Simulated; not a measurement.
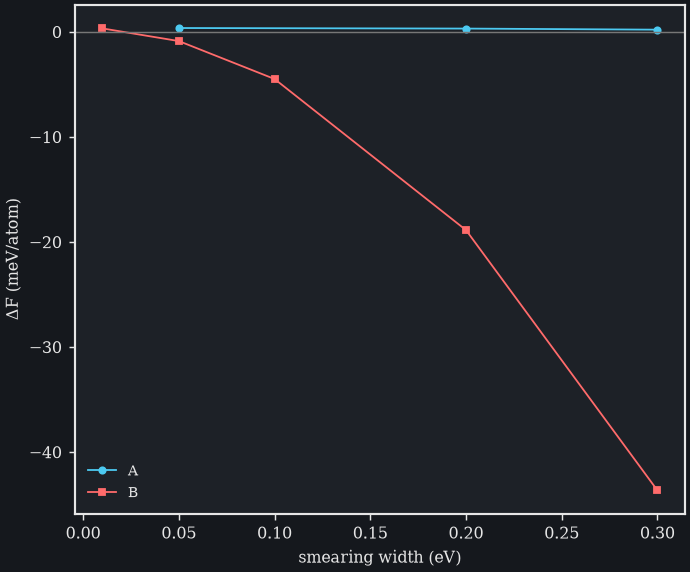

Free energy against smearing width for several smearing schemes.
- system: SnAu$_{5}$ (R32, 6 atoms in the cell)
- method: DFT PBEsol, scalar-relativistic, plane waves, PAW; cutoff 420 eV, 12×12×12 k-mesh
ΔF is counted from the tetrahedron result.

**Which curve is which among Fermi–Dirac smearing and Methfessel–Paxton smearing?**

A is Methfessel–Paxton smearing: within 1 meV/atom of zero at 0.3 eV. B is Fermi–Dirac smearing: −44 meV/atom at 0.3 eV. Plain smearing lowers the free energy by a term of second order in the width; Methfessel–Paxton and cold smearing are built to cancel that term.

Time and hardware: 9 timed runs behind this (PBEsol single point) needed 90 s to 1.7 min of wall time each (median 93 s), on one thread of Intel Xeon at 2.7 GHz. Shared hosts; development build.
